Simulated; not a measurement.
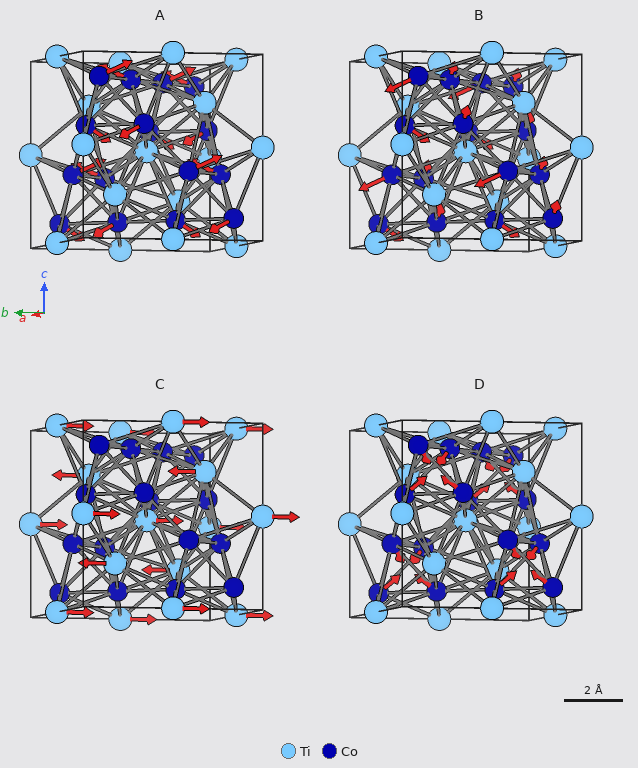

Four optical modes of a crystal of TiCo$_{2}$ at 0.98 times its rest volume at the zone centre, in no order (one member of each degenerate set). Displacements are drawn as red arrows; their common scale and sign are arbitrary. Style: ball-and-stick. Shown: the conventional cell (4 times the calculation's cell), from a free direction. Lengths and directions refer to the drawn axes.

Theory: DFT PBEsol, scalar-relativistic, plane waves, PAW. Settings: plane-wave cutoff 420 eV; k-point mesh 10 × 10 × 10; occupations fermi dirac; smearing width 0.15 eV; no spin polarisation.

The frequencies depend somewhat on the k-mesh and the smearing.

> Rank the modes by frequency, softest first.

B (32 cm⁻¹), A (216 cm⁻¹), C (248 cm⁻¹), D (411 cm⁻¹). B, T₂u: The Ti atoms stay at rest; atoms of one kind move against one another, with no net shift of their sublattice. A, E_u: The Ti atoms stay at rest; atoms of one kind move against one another, with no net shift of their sublattice. C, T₂g: The Co atoms stay at rest; all motion is along b; atoms of one kind move against one another, with no net shift of their sublattice. D, A₂u: The Ti atoms stay at rest; atoms of one kind move against one another, with no net shift of their sublattice. The crystal is metallic in this run.

Limits of the set-up: an element that often carries a moment was run without spin polarisation.

The PBEsol phonon run behind this took 4.4 min (wall time) on 2 threads of Arm Neoverse V2, with a peak memory of 3.6 GiB. Command: `dft run input.yaml --threads 2 --pin off --max-ram 6144MiB --backend cpu --events-out ev --progress --plain --runs-dir out`. The host was shared with other jobs. The program was a development build.
